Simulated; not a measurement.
The structure in question:

Space group Fm-3m (No. 225). a = 4.661 Å, b = 4.661 Å, c = 4.661 Å, α = 90.00°, β = 90.00°, γ = 90.00°
```
atom  site  symmetry       x       y       z
  Hf    4a      m-3m  0.0000  0.0000  0.0000
   N    4b      m-3m  0.5000  0.0000  0.0000
```

> What crystal do these data define?

The solid is HfN. Space group Fm-3m (No. 225), lattice face-centred cubic. The prototype is rock salt (NaCl type). One cell contains 4 Hf, 4 N, 8 atoms in all. The Hf atoms are each bonded to six N in an octahedral arrangement at 2.33 Å. The coordination shell of N holds six Hf in an octahedral arrangement at 2.33 Å. Some metal-metal contacts may not be counted. The bonds build a three-dimensional framework.

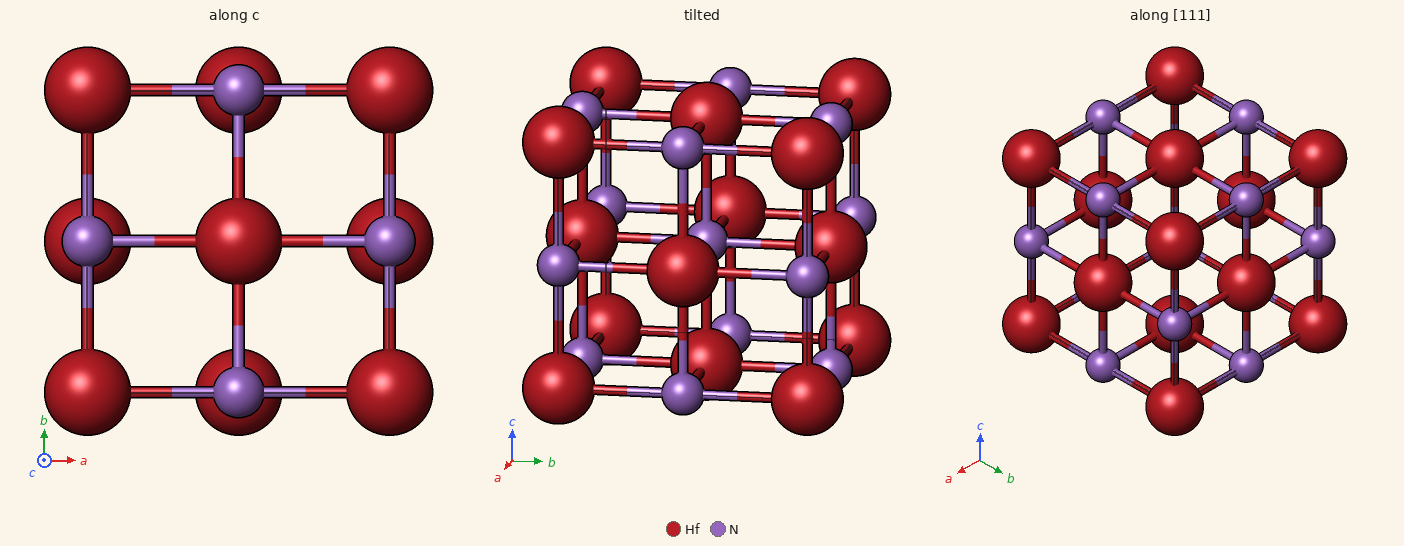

Structure drawing (ball-and-stick), viewed along the c axis, slightly off an axis and along [111]. The frame is the conventional unit cell; atoms at its boundary are shown with their periodic copies. Colours: hafnium red, nitrogen purple.

The cell started as a structure as deposited in the Crystallography Open Database. The cell was then strained or its atoms displaced on purpose. It was the input of a calculation with the program.

At this level of theory the run's own cell isn't at rest (stretched, at -17 GPa), so its distances can differ from those at equilibrium, the more so the softer the solid.

The PBE single point behind this (2 atoms in its input) took 3.7 s (wall time) on 2 threads of virtual AMD Turin (Zen 5), with a peak memory of 0.45 GiB. The command was `dft run input.yaml --threads 2 --pin off --max-ram 5120MiB --backend cpu --events-out ev --progress --plain --runs-dir out`. The host was shared, and the program was a development build.
